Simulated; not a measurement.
## Electronic structure of Co (slab) in real space

Input file:

```
crystal:
  lattice:
    - [2.4564189009, 0.0, 0.0]
    - [-1.2282094505, 2.1273211705, 0.0]
    - [0.0, 0.0, 20.9694710922]
  atoms:
    - { symbol: Co, position: [0.6666666667, 0.3333333333, 0.4053511871], spin: 1.8 }
    - { symbol: Co, position: [0.3333333333, 0.6666666667, 0.4999973963], spin: 1.8 }
    - { symbol: Co, position: [0.6666666667, 0.3333333333, 0.5946488129], spin: 1.8 }
basis:
  ecutwfc: 420
kpoints:
  mp_grid: { grid: [12, 12, 1] }
hamiltonian:
  xc: pbesol
scf:
  occupations: { method: gaussian, width: 0.1 }
output:
  forces: true
  eigenvalues: true
  populations: true
  write_density: true
  write_potential: true
  elf: true
  volumetric_format: npy
magnetization:
  spin_polarized: true
relax:
  adjacent_minimum: "off"
  f_tol: 0.03
  max_steps: 70
  constraints: [{ sites: [0] }]
efield:
  axis: 3
  dipole_correction: true
  ramp_width: 0.04
```

Launched as:

```sh
dft run input.yaml --threads 1 --pin off --max-ram 2560MiB --backend cpu --events-out ev --progress --plain --runs-dir out
```

The fields are those of the relaxed geometry.

Spin-polarised.

Computed with DFT PBEsol, scalar-relativistic, plane waves, PAW.

Core electrons are frozen (PAW), and the valence fields are smoothed inside the atomic spheres.

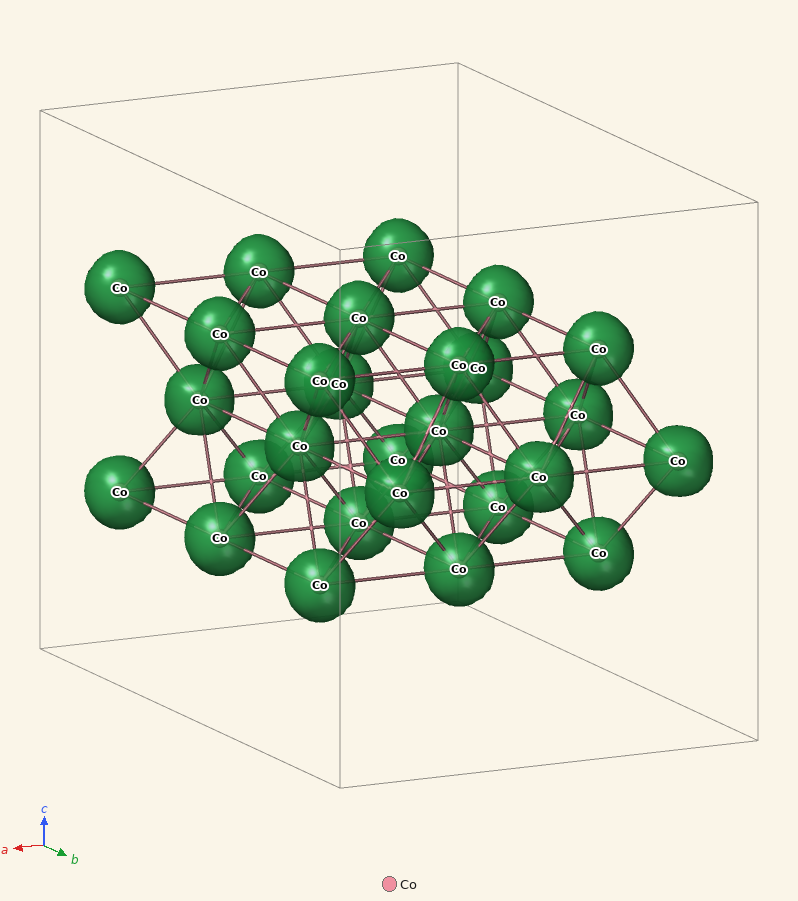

Figure 1. Isosurfaces of the spin density at +0.4 (green) and −0.4 e/Å³ (red), seen at an oblique angle. Sticks mark near contacts.

> Which atoms carry the moments, and with what signs?

The largest spin moments sit on Co: +1.8 μB (×3) in one cell of 3 atoms: parallel moments (a ferromagnetic arrangement) in this solution. The cell of the calculation (3 atoms) carries 5.1 μB of net spin moment. Only one sign reaches the isovalue.

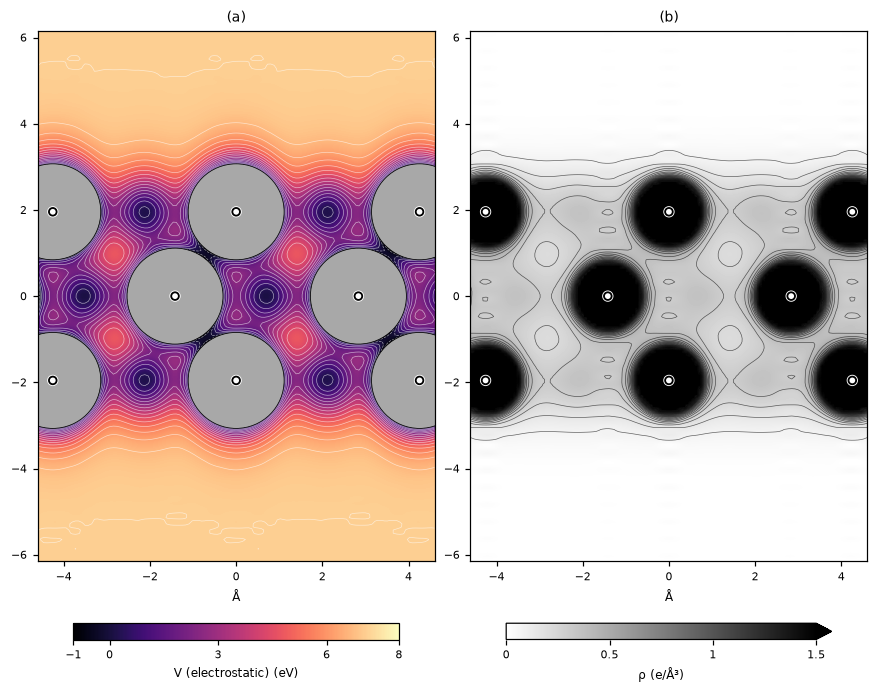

Figure 2. (a) electrostatic potential (local pseudopotential plus Hartree) felt by an electron; (b) valence charge density (pseudo) on the (110) plane of the calculation cell, a cut from vacuum to vacuum. Circles mark the nuclei in the plane (Co). Grey discs cover the atomic cores in the potential map.

> Interpret the plot.

- Atoms in the plane: Co.
- Co–Co (2.42 Å): ρ is about 0.39 e/Å³ halfway.
- The density dies away to nearly zero in the vacuum.
- Outside the cores the potential energy rises away from the atoms and is highest in the vacuum; its zero is arbitrary.

> Does the calculation make it a metal, or give it a gap?

It is metallic or semimetallic at this level of theory: no gap opens.

Timing: a run of the PBEsol relaxation behind this (3 atoms in its input) took 3.4 min of wall time on one thread of Intel Xeon at 2.5 GHz (Skylake/Cascade Lake), with a peak memory of 0.44 GiB. The host was shared with other jobs. The program was a development build.
